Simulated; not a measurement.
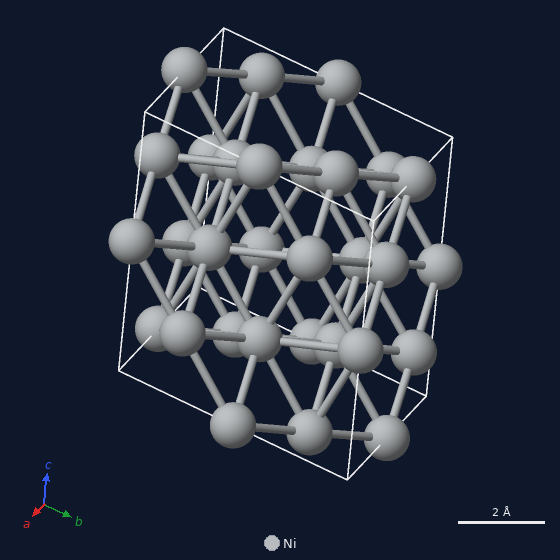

The crystal in a ball-and-stick representation, seen from a general direction. The frame is the supercell; atoms at its boundary are shown with their periodic copies. The host is Ni, in a cell of 16 sites, and the cell is neutral.

Describe the defect.

Answer. A nickel vacancy. Around the empty site lie twelve Ni at about 2.5 Å.

Calculation details: DFT PBE, scalar-relativistic, plane waves, PAW; an energy cutoff of 420 eV, a 5×5×5 mesh of k-points, Gaussian smearing of 0.1 eV, collinear spins.

Is the defect magnetic?

Answer. Yes, a net moment of 9.9 μB per cell in this solution, though bands are partly filled on the k-mesh, so it needn't be a moment of the defect.

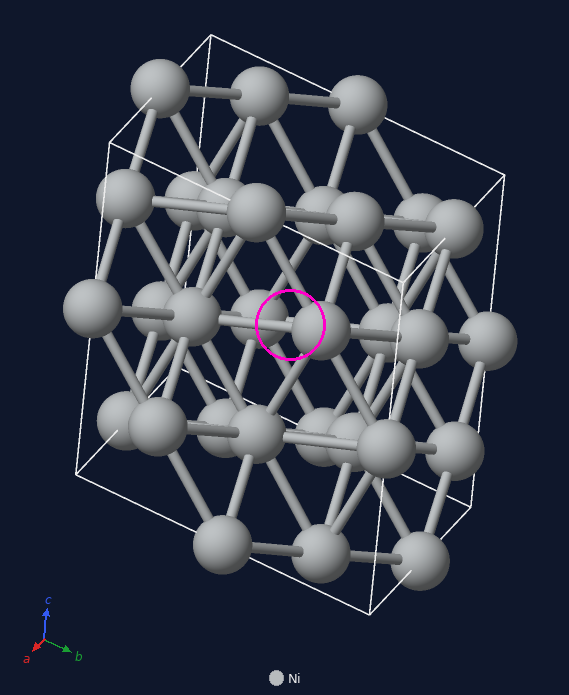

The same cell with a ring at the defect's site.

The atoms were relaxed in the host's cell with DFT PBE, scalar-relativistic, plane waves, PAW.

Cost: the PBE relaxation behind this (15 atoms in its input) needed 2.5 min on 4 threads of AMD EPYC (Zen 3), with a peak memory of 1.2 GiB. The machine was shared, and the program was a development build.
